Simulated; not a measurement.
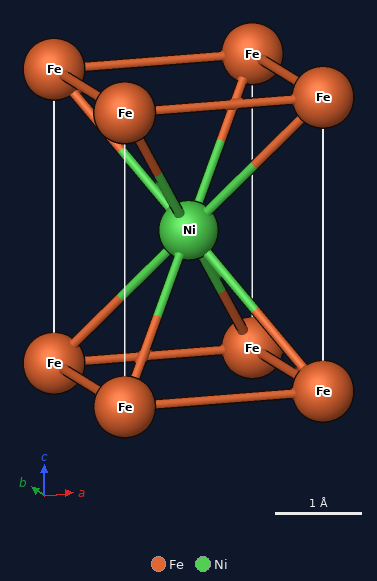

Normal modes of solid FeNi, at the zone centre. Style: ball-and-stick. Shown: the cell of the calculation, slightly off an axis.

Theory: DFT PBEsol, scalar-relativistic, plane waves, PAW.

Input
```yaml
crystal:
  lattice:
    - [2.4679670255, 0.0, 0.0]
    - [0.0, 2.4679670255, 0.0]
    - [0.0, 0.0, 3.5334303322]
  atoms:
    - { symbol: Fe, position: [0.0, 0.0, 0.0], spin: 2.78 }
    - { symbol: Ni, position: [0.5, 0.5, 0.5], spin: 0.75 }
basis:
  ecutwfc: 420
kpoints:
  mp_grid: { grid: [16, 16, 12] }
hamiltonian:
  xc: pbesol
scf:
  occupations: { method: gaussian, width: 0.2 }
output:
  eigenvalues: true
  populations: true
magnetization:
  spin_polarized: true
phonons:
  method: dfpt
  eigenvectors: true
```

Run as
```bash
dft run input.yaml --threads 1 --pin off --max-ram 3072MiB --backend cpu --events-out ev --progress --plain --runs-dir out
```

The frequencies depend somewhat on the k-mesh and the smearing.

Question: List the optical modes.

Answer: The calculation's cell holds 2 atoms, so there are 3 optical modes, in 2 levels. The optical modes span E_u + A₂u. No level is unstable.

```
level  symmetry  frequency (cm⁻¹)         activity
    1       E_u               214  infrared-active
    2       A₂u               301  infrared-active
```

The crystal is a metal, so free carriers screen the infrared response.

The displacement patterns (one member of each degenerate set):

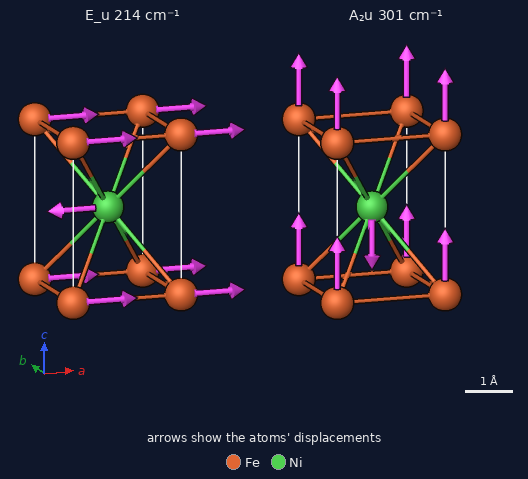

A run of the PBEsol phonon calculation behind this took 3.6 min on one thread of Arm Neoverse V2, with a peak memory of 1.7 GiB. The host was shared with other jobs. The program was a development build.
